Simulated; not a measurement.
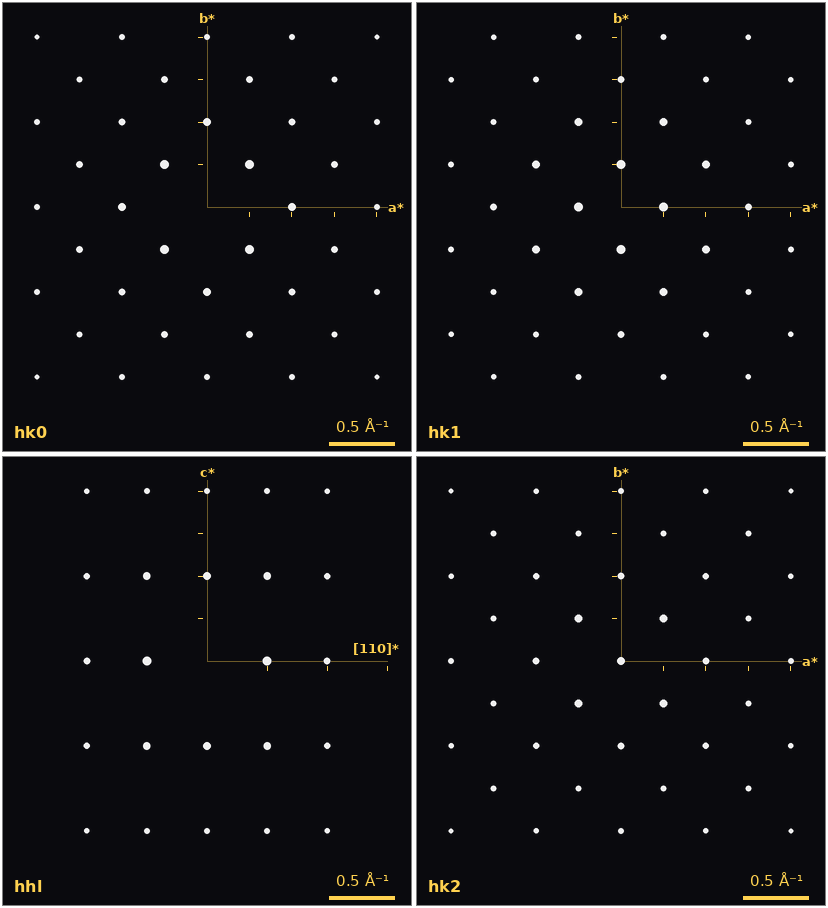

Simulated precession-type sections (X-rays; kinematic intensities, B = 0.5 Å²). The ticks mark integer indices of the conventional cell.

The compound is V. Structure: the input geometry of an electronic-structure calculation (not necessarily at equilibrium).

Read the reciprocal cell and give the direct cell.

a* = 0.332, b* = 0.332, c* = 0.332 Å⁻¹; the cell is cubic with a = 3.02 Å.

List the systematic absences.

Reflections are present only under these conditions. hkl: h + k + l = 2n; hk0: h + k = 2n; hhl: l = 2n; h00: h = 2n. The lattice is body-centred (I).

Which space groups fit?

The intensities have Laue symmetry m-3m (the hk0 layer shows 4mm, hk1 shows 4mm). With these conditions the candidates are I432 (No. 211), I-43m (No. 217), Im-3m (No. 229). Diffraction geometry alone does not choose among them; the structure has Im-3m.

Timing: the calculation behind this took 5.4 s of wall time on 2 threads (processor not recorded). The program was a development build.
